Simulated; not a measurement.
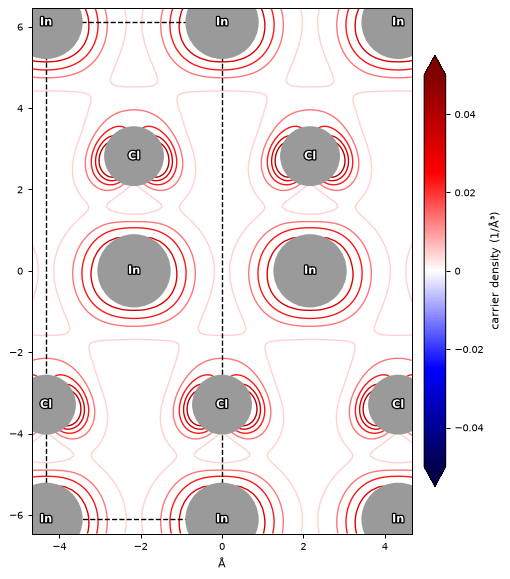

The picture shows: InCl. Where the hole sits when 0.1 electron is taken from the 4-atom cell of the calculation (uniform compensating background, atoms fixed); the change of density for each carrier, counted positive where the carrier is: a map on the (001) plane of the conventional cell, with grey discs over the atomic cores. Cores are masked to 0.9 Å (In) and 0.7 Å (Cl).

Space group Cmcm. The cell comes from a database of computed structures, not from a measurement.

Computed with an electronic-structure code, DFT PBE, scalar-relativistic, plane waves, PAW.

In a PAW calculation such maps are meaningful between the atoms, not at the nuclei.

> Describe the change of density.

Summed over atomic cells sized by the Bader volumes, the hole divides as In about 60 % and Cl about 40 %; the most favoured element is In, which fills 50 % of the volume. Over the whole cell, outside the cores, it is densest at the edge of the masked core of Cl. The counter-flow of charge adds up to under 0.1 e for each carrier. These are shares of the net change, screening included; the states that take the carrier can be more concentrated.

Run times: 31 s (hole) and 33 s (base cell), on 1 thread of Arm Neoverse V2, with other jobs on the host.
